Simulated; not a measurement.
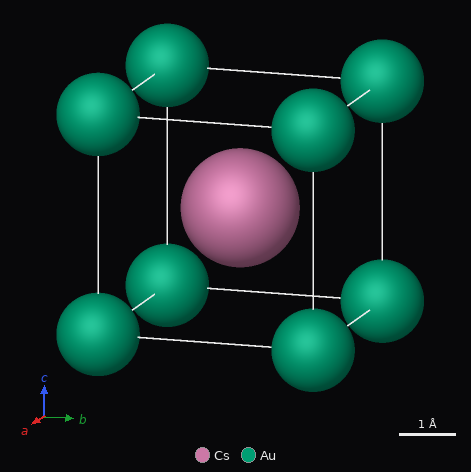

The crystal in a spheres-only representation, seen slightly off an axis. One simulation cell is framed, with atoms on its boundary repeated.

The program read this input:
```yaml
crystal:
  lattice:
    - [4.10134818, 0.0, 0.0]
    - [0.0, 4.10134818, 0.0]
    - [0.0, 0.0, 4.10134818]
  atoms:
    - { symbol: Cs, position: [0.5, 0.5, 0.5] }
    - { symbol: Au, position: [0.0, 0.0, 0.0] }
basis:
  ecutwfc: 420
kpoints:
  mp_grid: { grid: [6, 6, 6] }
hamiltonian:
  xc: lda
scf:
  occupations: { method: gaussian, width: 0.02 }
output:
  forces: true
  stress: true
  eigenvalues: true
```
Run as:
```sh
dft run input.yaml --threads 1 --pin off --max-ram 1331MiB --backend cpu --events-out ev --progress --plain --runs-dir out
```

Method used: DFT LDA, scalar-relativistic, plane waves, PAW. It ran with a kinetic-energy cutoff of 420 eV, 6×6×6 k-points, Gaussian smearing of 0.02 eV, no spin polarisation.

### Metal or not?

A semiconductor at this level, with a gap of 0.74 eV on the k-mesh (the true edges may lie between mesh points, so the gap can be somewhat smaller).

### State the hydrostatic pressure.

The computed pressure is -0.8 GPa (stretched: it would shrink).

Its origin is a measured structure from the Crystallography Open Database. The cell was then strained or its atoms displaced on purpose. It was run through an electronic-structure code as a DFT input.

The LDA single point behind this (2 atoms in its input) needed 0.88 s of wall time on one thread (processor not recorded). The program was a development build.
